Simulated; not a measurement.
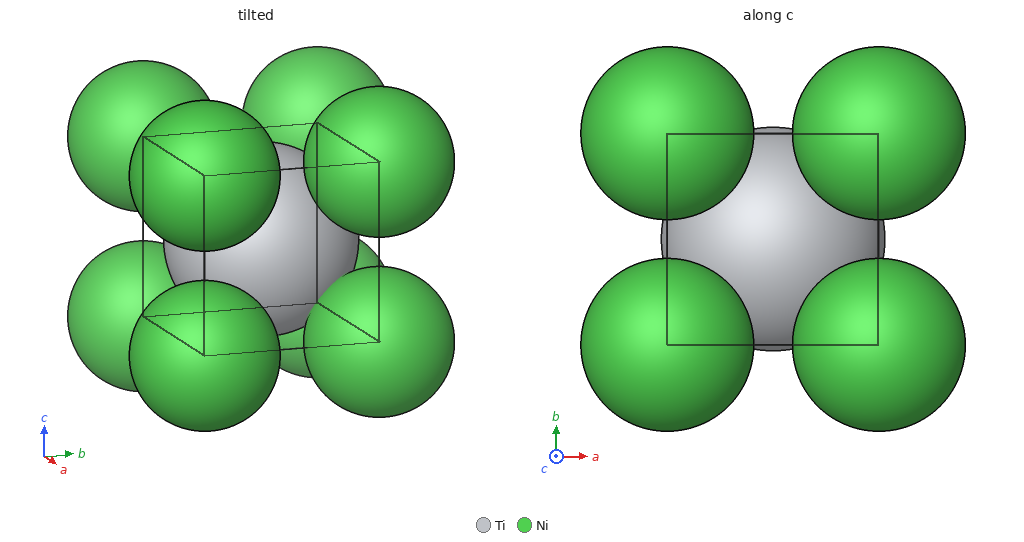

The figure gives a space-filling picture of the atoms, viewed slightly off an axis and along the c axis. One conventional unit cell is framed, with atoms on its boundary repeated.

TiNi, caesium chloride (CsCl, B2) type, space group Pm-3m (No. 221), a = 3.010 Å, b = 3.010 Å, c = 3.010 Å, α = 90.00°, β = 90.00°, γ = 90.00°. Its origin is a structure as deposited in the Crystallography Open Database. Earlier steps of the study, as a rule a relaxation of our own, may have changed the cell and positions, so they can lie some per cent off the listed ones. The program was used for an electronic-structure calculation on it.

This one geometry was computed with an electronic-structure code (DFT, plane waves, PAW) at five levels of theory: LDA, PBEsol, r2SCAN, PBE with spin-orbit coupling and PBE.

Which level gives the highest pressure at this volume, and what does that say about its equilibrium volume?

Highest: PBE with spin-orbit coupling (0.1 GPa) and PBE (0.1 GPa), which points to the largest equilibrium volume. Lowest, with the smallest volume: LDA (-12.0 GPa). Levels within 0.5 GPa of each other can't be told apart.

How does the band gap change with the level of theory?

All levels give a metal.

Collect the results in a table.

| level | cutoff (eV) | k-mesh of the run's cell | gap (eV) | pressure (GPa) | absolute moment (μB/atom) |
| --- | --- | --- | --- | --- | --- |
| LDA | 420 | 12×12×12 | metal | -12.0 | 0.00 |
| PBEsol | 420 | 12×12×12 | metal | -6.5 | 0.00 |
| r2SCAN | 500 | 12×12×12 | metal | -3.5 | 0.22 |
| PBE with spin-orbit coupling | 420 | 12×12×12 | metal | 0.1 | 0.04 |
| PBE | 420 | 12×12×12 | metal | 0.1 | 0.05 |

Gaps are taken on the k-mesh, the band path or extra points of each run.

Wall times with 2 atoms in the input: LDA single point, 3.3 s; PBEsol single point, 4.1 s; PBE single point, 8.1 s; r2SCAN single point, 9.1 s; PBE single point with spin-orbit coupling, 61 s. They ran on 4 threads of Arm Neoverse V1. Launch command: `dft run input.yaml --threads 4 --pin off --max-ram 7168MiB --backend cpu --events-out ev --progress --plain --runs-dir out`. The times give a sense of scale, and aren't a controlled comparison. The hosts were shared, and the program was a development build.
